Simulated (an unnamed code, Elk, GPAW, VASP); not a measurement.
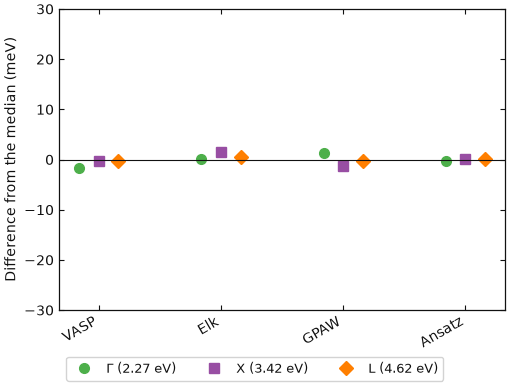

Lowest conduction level at each named k point, counted from the valence-band top at X, for antifluorite-type K$_{2}$S, space group Fm-3m, 3 atoms in the primitive cell; cubic a = 7.414 Å. Four programs ran PBEsol (no spin polarisation, no spin-orbit coupling) on the same cell and 6×6×6 k mesh. The plot shows each result less the median of the plane-wave and all-electron runs, which the legend gives.

> What spread should one expect between these programs?

The plane-wave and all-electron programs (unnamed code, GPAW, VASP and Elk) agree within 3 meV at these points.

| program | kind | valence electrons | Γ (eV) | X (eV) | L (eV) |
| --- | --- | --- | --- | --- | --- |
| VASP | plane waves | 24 | 2.271 | 3.418 | 4.625 |
| Elk | all-electron | – | 2.273 | 3.420 | 4.626 |
| GPAW | plane waves | 24 | 2.274 | 3.417 | 4.625 |
| unnamed code | plane waves | 24 | 2.272 | 3.418 | 4.625 |

Settings. VASP PAW PBE potentials, release 64 (K_sv, S), 520 eV cutoff, Gaussian smearing of 0.02 eV (VASP 6.6.1). all-electron APW+lo, Fermi-Dirac smearing of 0.05 eV (Elk 11.2.3 (patched build)). PAW data sets generated in the run's folder for this functional, 600 eV cutoff, Fermi-Dirac smearing of 0.05 eV (GPAW 26.7.0). Unnamed-code PAW, 420 eV cutoff, Gaussian smearing of 0.02 eV (unnamed code).

LDA, GGA and most meta-GGA functionals understate gaps. The cell is a database's computed one. The unnamed code and VASP: the PAW data sets were made with another functional.

How long it took:

|  | unnamed code | GPAW | VASP | Elk |
| --- | --- | --- | --- | --- |
| wall time | 0.96 s | – | – | – |
| run on | 2 threads | – | – | – |
| processor | Arm Neoverse V2 | – | – | – |
| launch command | `dft run input.yaml --threads 2 --pin off --max-ram 5632MiB --backend cpu --events-out ev --progress --plain --runs-dir out` | `gpaw-setup -f PBEsol K S; OMP_NUM_THREADS=1 python run.py` | `mpirun -np 1 vasp_std > vasp.out` | `OMP_NUM_THREADS=4 elk` |

Each time is that of a single run on a host shared with other jobs, which can slow it. A time includes anything else that the run computed. The unnamed code was a development build.
